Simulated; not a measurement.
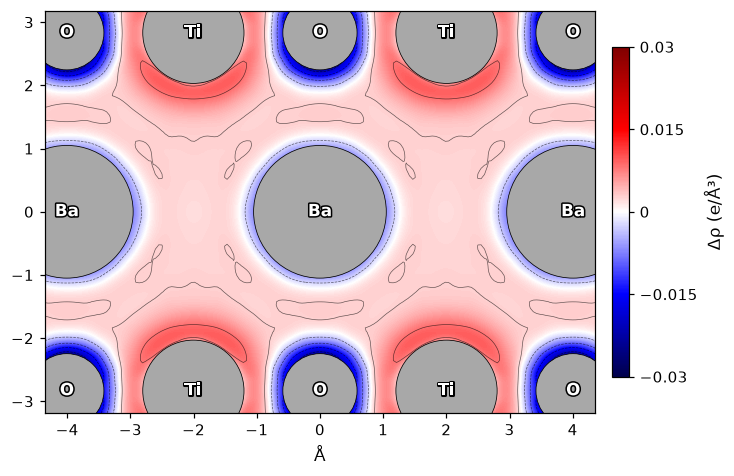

BaTiO₃. Difference of the valence pseudo-densities of two functionals at the same geometry, on the (101̄) plane of the calculation cell: LDA less PBE.

Both computed with an electronic-structure code (plane waves, PAW), on the same k-point mesh. Grey discs cover the atomic cores.

**Where does the change of functional move the electrons?**

Against PBE, LDA gives more density around Ti (+0.006 e/Å³ on average at 1.1 Å from the nucleus), less density around O (−0.009 e/Å³ on average at 0.7 Å from the nucleus) and a change of +0.006 e/Å³ at the midpoint of Ti–O.

Time and hardware: of two timed runs behind this (inputs of 5 atoms), the shorter took 7.2 s of wall time and the longer 8.1 s, on one thread of Arm Neoverse V1. The hosts were shared, so the times are rough. The program was a development build.
